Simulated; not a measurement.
## Band-structure calculation, with input and output: AlP (part 2 of 2)

Continued. System: AlP (Cmc2₁, 4 atoms in the cell). Method: DFT, HSE06, plane waves, PAW, no spin polarisation; cutoff 420 eV, 6×6×4 k-mesh, fixed occupations. The structure derives from a Materials Project entry. The geometry comes from this level: r2SCAN (a point of a series of strains). It belongs to a series of runs on one base structure; here: uniaxial_y strain +5.4%.

Geometry of the input (Å; fractional positions):
```
3.8666  0.0000  0.0000
-1.9333  3.5308  0.0000
0.0000  0.0000  6.3519
Al 0.3322  0.6643  -0.0016
Al 0.6678  0.3357  0.4984
P  0.3392  0.6783  0.3766
P  0.6608  0.3217  0.8766
```

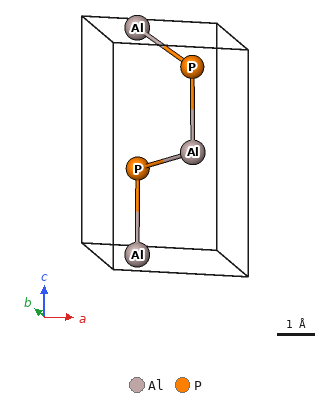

The input geometry (ball-and-stick view of the cell of the calculation, seen slightly off an axis).

The program's output, continued
```
SCF iter   1: F=—  HF=-2590.748748 eV  |F-HF|=—  |Δ(HF+E_count)|=         —  Δρ=2.49e-3  dr2=5.16e-3  ethr=3.90e-6  ⟨swp⟩=7.4  Hψ=2941  notcnv=0
preconditioner: auto → none  [insulator: Δε(μ)=2.268 eV  Ē_g=9.903 eV  n_scr=14 (ndim 8)  ℏωp=16.0 eV  f_vac=0.000]
SCF iter   2: F=—  HF=-2590.746464 eV  |F-HF|=—  |Δ(HF+E_count)|=   2.28e-3  Δρ=1.15e-3  dr2=1.30e-3  ethr=3.90e-6  ⟨swp⟩=4.0  Hψ=1806  notcnv=0
SCF iter   3: F=—  HF=-2590.750906 eV  |F-HF|=—  |Δ(HF+E_count)|=   4.44e-3  Δρ=4.80e-4  dr2=2.22e-4  ethr=3.90e-6  ⟨swp⟩=3.7  Hψ=1690  notcnv=0
SCF iter   4: F=—  HF=-2590.750834 eV  |F-HF|=—  |Δ(HF+E_count)|=   7.17e-5  Δρ=6.21e-5  dr2=1.33e-5  ethr=1.28e-6  ⟨swp⟩=2.5  Hψ=1193  notcnv=0
SCF iter   5: F=—  HF=-2590.750930 eV  |F-HF|=—  |Δ(HF+E_count)|=   9.63e-5  Δρ=7.39e-5  dr2=4.87e-6  ethr=1.70e-8  ⟨swp⟩=4.7  Hψ=2159  notcnv=0  defer=1
SCF iter   6: F=-2590.750929 eV  HF=-2590.750929 eV  |F-HF|=3.39e-9  |Δ(HF+E_count)|=   1.50e-6  Δρ=7.77e-6  dr2=3.09e-7  ethr=1.70e-8  ⟨swp⟩=2.1  Hψ=1172  notcnv=0
SCF 2 stopped early in 6 iterations: F = -2590.750929 eV  dr2 = 3.09e-7
  Residual-converged pass: ⟨swp⟩=4.0  Hψ=1447  notcnv=0  max |occ|·‖R‖ = 6.5e-6 eV (tolerance 6.7e-6 eV)  dr2=2.99e-7  dr2_onsite=5.91e-9  max |Δocc| = 0.0e0
  greatest PAW one-centre occupation: 0.773 electrons in one spin orbital (limit 2), on the P atom at site 3 (counted from 0), in its partial waves of l = 0
hybrid outer 1: dexx = +5.620e-3 eV, tail = 2.96e-6 eV
Exchange kernel: α = 0.2500, screened, ω = 0.2079 Å⁻¹, Wigner–Seitz truncation, v(0) = 1046.7353 eV·Å³, q-mesh 6×6×4, nearest image of the exchange supercell L = 23.20 Å, pair-density grid 24×24×36, without the augmentation charges, whose exchange is taken in its separable form by FFT convolution over the k-point mesh (sized by the pseudopotential files, 24×24×45 at the most), smooth part of the exact exchange by density-matrix convolution
Frozen-core exchange: fock
SCF iter   1: F=—  HF=-2590.750953 eV  |F-HF|=—  |Δ(HF+E_count)|=         —  Δρ=1.04e-5  dr2=7.61e-8  ethr=9.26e-8  ⟨swp⟩=3.2  Hψ=1301  notcnv=0
preconditioner: auto → none  [insulator: Δε(μ)=2.293 eV  Ē_g=9.912 eV  n_scr=14 (ndim 8)  ℏωp=16.0 eV  f_vac=0.000]
SCF iter   2: F=—  HF=-2590.750953 eV  |F-HF|=—  |Δ(HF+E_count)|=   8.16e-8  Δρ=4.36e-6  dr2=1.21e-8  ethr=4.24e-10  ⟨swp⟩=5.0  Hψ=2121  notcnv=0  defer=6
SCF iter   3: F=-2590.750953 eV  HF=-2590.750953 eV  |F-HF|=2.75e-10  |Δ(HF+E_count)|=   2.52e-9  Δρ=1.57e-6  dr2=8.75e-10  ethr=6.46e-11  ⟨swp⟩=3.0  Hψ=1238  notcnv=0  defer=4
SCF 3 converged in 3 iterations: F = -2590.750953 eV  dr2 = 8.75e-10
  Residual-converged pass: ⟨swp⟩=3.9  Hψ=1359  notcnv=0  max |occ|·‖R‖ = 6.3e-7 eV (tolerance 6.3e-7 eV)  dr2=8.65e-10  dr2_onsite=1.51e-10  max |Δocc| = 0.0e0
hybrid outer 2: dexx = +1.085e-7 eV, tail = 2.61e-9 eV, Δε = 9.37e-4 eV (about 2.84e-5 eV left of the loop's levels), ΔF = 1.41e-4 eV/Å (tail 6.62e-5)
NSCF: frozen V_eff on 6 k-points
hybrid SCF converged: 2 outer / 9 inner (+2 warm-up), last move |dexx| = 1.09e-7 eV, tail = 2.61e-9 eV
Stability not checked: this state was not tested for a lower state beside it, because the functional holds exact exchange (a hybrid, or Hartree-Fock), whose exchange loop this test does not read (fock_operator; see scf.lower_state_search)
Free energy (F): -2590.750953 eV
Frozen-core exchange: fock
Harris-Foulkes:  -2590.750953 eV  (|F-HF|=2.75e-10)
Internal energy: -2590.750953 eV  (E = F + TS)
E sigma→0 (E₀):  -2590.750953 eV
Fermi energy:    4.210773 eV
--- Per-component energies (eV) ---
  E_band       = -11.767707
  E_kinetic    = 184.086541
  E_local      = -173.806689  (includes V_loc(G=0)·N_el)
  E_nonlocal   = 86.516264
  E_hartree    = 53.204809
  E_xc         = -164.787985
  E_vxc        = -145.603677  (∫ρ·V_xc dr)
  E_exx        = -23.351720  (= α·E_x^exact, valence–valence)
  E_paw        = -2088.363225  (= ΣΔE_a)
  E_vpaw       = -22.666284  (= ΣTr[D̂ρ^β])
  E_aug_tail   = 0.000002  (compensation charges beyond the density's cutoff)
  E_ewald      = -464.007950
  E_core_change = -0.241000  (= ΣΔE_core)
  E_smearing   = -0.000000  (= −TS)
  E_closure    = -0.000000  (closes the sum)
  Σ components = -2590.750953   (vs F -2590.750953, Δ=4.55e-13)
--- Forces (eV/Å), atoms counted from 1 ---
  atom   1  Al    -0.00000000    -0.00067709    -0.01161485
  atom   2  Al     0.00000000     0.00067709    -0.01161485
  atom   3  P     -0.00000000    -0.00347588     0.01162158
  atom   4  P     -0.00000000     0.00347588     0.01162158
  max |Σ_I F_I| component: 1.34e-5 eV/Å
--- Stress (GPa, compression-positive) ---
       -2.747483       0.000000       0.000000
        0.000000      -8.213626       0.000000
        0.000000       0.000000      -2.346248
  P = ⅓ Tr σ = -4.4358 GPa (-44.358 kbar)
--- Band table (eV; the first three rows and the last of 39) ---
  k-point 0: bands = ["-8.3955", "-6.5987", "-1.7617", "2.7869", "3.2145", "3.9096", "4.0958", "4.2108", "6.7825", "7.7885", "8.8999", "9.3309", "9.8833"]
  k-point 1: bands = ["-8.2095", "-6.9897", "-1.0001", "2.8175", "2.9382", "3.3393", "3.7098", "4.0393", "7.0246", "8.3655", "9.0384", "9.4331", "9.9066"]
  k-point 2: bands = ["-7.6871", "-7.6871", "0.7609", "0.7609", "3.2867", "3.2867", "3.6664", "3.6664", "7.7051", "7.7051", "9.5065", "9.5065", "9.8432"]
  k-point 38: bands = ["-6.3583", "-6.3583", "-1.3844", "-1.3844", "1.3419", "1.3419", "2.7292", "2.7292", "7.8869", "7.8869", "9.0587", "9.0587", "10.9112"]
```

File bands.tsv
```
# k_distance	band_0	band_1	band_2	band_3	band_4	band_5	band_6	band_7	band_8	band_9	band_10	band_11	band_12
# fermi_ev = 4.210773
# lock_threshold_ev = 1e-6
# [0, 0, 0] at k_distance = 0.000000
# [0.5, 0, 0] at k_distance = 0.926318
# [0.3333333333, 0.3333333333, 0] at k_distance = 1.447158
# [0, 0, 0.5] at k_distance = 2.600294
# [0.5, 0, 0.5] at k_distance = 3.526612
# [0.3333333333, 0.3333333333, 0.5] at k_distance = 4.047452
# levels_relative_to = fermi_ev
# free_energy_ev = -2590.750953
# largest_residual_norms_ev = 1.384e-4 2.873e-4 7.039e-4 8.204e-4 3.794e-4 4.408e-4 4.105e-4 6.133e-4 1.160e-3 8.571e-4 1.469e-3 7.709e-4 1.064e-3
0.000000	-12.606231	-10.809500	-5.972429	-1.423900	-0.996237	-0.301162	-0.114954	0.000000	2.571748	3.577716	4.689109	5.120119	5.672483
0.926318	-10.934612	-10.193267	-5.744357	-4.781341	-3.717651	-2.639193	-2.074797	-1.143178	2.292636	3.879826	4.601888	5.296273	7.457582
1.447158	-10.472075	-10.425475	-5.048507	-4.996449	-4.329306	-2.796650	-2.758957	-2.521634	3.031251	6.489039	6.734270	7.059084	7.321732
2.600294	-11.897910	-11.897910	-3.449883	-3.449883	-0.924115	-0.924115	-0.544365	-0.544365	3.494330	3.494330	5.295772	5.295772	5.632382
3.526612	-10.553105	-10.553105	-5.853390	-5.853390	-2.020372	-2.020372	-1.713380	-1.713380	2.831448	2.831448	4.041680	4.041680	7.732550
4.047452	-10.394209	-10.394209	-5.718631	-5.718631	-3.608248	-3.608248	-1.297769	-1.297769	3.851723	3.851723	5.598951	5.598951	7.414921
```

File rho_z.tsv
```
# z_ang	rho[e/angstrom^3]
# format = dft-planar-average/11
# lattice	3.866628307	0.000000000	0.000000000
# lattice	-1.933314153	3.530762090	0.000000000
# lattice	0.000000000	0.000000000	6.351850257
# sites	4
# site	13	0.000000000	2.345522354	-0.010021615
# site	13	1.933314153	1.185239737	3.165903514
# site	15	0.000000000	2.394946855	2.391965461
# site	15	1.933314153	1.135815235	5.567890589
0.000000	2.128631e-1
0.141152	1.736412e-1
0.282304	1.404447e-1
0.423457	1.164251e-1
0.564609	1.016176e-1
0.705761	9.400936e-2
0.846913	9.144513e-2
0.988066	9.310021e-2
1.129218	9.933439e-2
1.270370	1.109670e-1
1.411522	1.286832e-1
1.552675	1.521280e-1
1.693827	1.786433e-1
1.834979	2.032945e-1
1.976131	2.226758e-1
2.117283	2.386024e-1
2.258436	2.553551e-1
2.399588	2.735227e-1
2.540740	2.890049e-1
2.681892	2.962895e-1
2.823045	2.901688e-1
2.964197	2.679416e-1
3.105349	2.328006e-1
3.246501	1.928308e-1
3.387653	1.560134e-1
3.528806	1.272201e-1
3.669958	1.079674e-1
3.811110	9.706916e-2
3.952262	9.218531e-2
4.093415	9.174053e-2
4.234567	9.559827e-2
4.375719	1.044213e-1
4.516871	1.190489e-1
4.658024	1.397868e-1
4.799176	1.652828e-1
4.940328	1.915151e-1
5.081480	2.136582e-1
5.222632	2.307817e-1
5.363785	2.467020e-1
5.504937	2.644461e-1
5.646089	2.819421e-1
5.787241	2.940156e-1
5.928394	2.951789e-1
6.069546	2.810283e-1
6.210698	2.515395e-1
```

File v_z.tsv
```
# z_ang	v_es[eV]	v_tot[eV]
# format = dft-planar-average/11
# xc	hse06
# density_cutoff_ev	1680
# datasets	Al=:simpson_from_first_knot:soft:fock:shift=0	P=:simpson_from_first_knot:soft:fock:shift=0
# lattice	3.866628307	0.000000000	0.000000000
# lattice	-1.933314153	3.530762090	0.000000000
# lattice	0.000000000	0.000000000	6.351850257
# sites	4
# site	13	0.000000000	2.345522354	-0.010021615
# site	13	1.933314153	1.185239737	3.165903514
# site	15	0.000000000	2.394946855	2.391965461
# site	15	1.933314153	1.135815235	5.567890589
0.000000	8.248435e-1	-7.668673e0
0.141152	1.723687e0	-6.344593e0
0.282304	2.353877e0	-5.186533e0
0.423457	2.984410e0	-3.970148e0
0.564609	3.810031e0	-2.616260e0
0.705761	4.890449e0	-1.241783e0
0.846913	6.029060e0	8.364546e-2
0.988066	6.928556e0	1.043039e0
1.129218	7.444641e0	1.461361e0
1.270370	7.580389e0	1.494469e0
1.411522	7.321640e0	1.073242e0
1.552675	6.579683e0	5.405634e-2
1.693827	5.179536e0	-1.731027e0
1.834979	3.171677e0	-4.148133e0
1.976131	9.161390e-1	-6.806131e0
2.117283	-1.177110e0	-9.299028e0
2.258436	-2.896113e0	-1.136319e1
2.399588	-4.127386e0	-1.282319e1
2.540740	-4.648258e0	-1.348313e1
2.681892	-4.252879e0	-1.319396e1
2.823045	-3.021535e0	-1.198836e1
2.964197	-1.362799e0	-1.023809e1
3.105349	1.999905e-1	-8.453572e0
3.246501	1.326304e0	-6.971679e0
3.387653	2.053470e0	-5.759394e0
3.528806	2.655735e0	-4.597223e0
3.669958	3.363470e0	-3.303634e0
3.811110	4.325235e0	-1.927578e0
3.952262	5.471939e0	-5.613174e-1
4.093415	6.523409e0	6.343454e-1
4.234567	7.234992e0	1.308108e0
4.375719	7.560164e0	1.525573e0
4.516871	7.502622e0	1.348779e0
4.658024	7.022647e0	6.507688e-1
4.799176	5.967681e0	-7.407612e-1
4.940328	4.233975e0	-2.883215e0
5.081480	2.046573e0	-5.473559e0
5.222632	-1.696335e-1	-8.094556e0
5.363785	-2.089201e0	-1.039480e1
5.504937	-3.583746e0	-1.218147e1
5.646089	-4.493507e0	-1.326401e1
5.787241	-4.568845e0	-1.346265e1
5.928394	-3.722267e0	-1.268957e1
6.069546	-2.211990e0	-1.114895e1
6.210698	-5.406276e-1	-9.321245e0
```

Results in brief

- outcome: converged
- space group (tolerance 0.01 Å): Cmc2₁ (36)
- electrons treated: 16
- free energy: −2590.7510 eV
- Fermi energy: 4.211 eV
- gap on the k-point mesh: 2.29 eV
- pressure: −4.44 GPa
- largest force (length of the vector): 0.012 eV/Å
- hardware: 4 threads of Arm Neoverse V1, 24 GiB of memory available, shared host
- wall time: 63 s (CPU time 3.9 min)
- peak memory: 2.4 GiB

Notes

The program warns: the exchange loop's threshold is looser than advised for the stress; the SCF threshold is looser than advised for the printed stress.
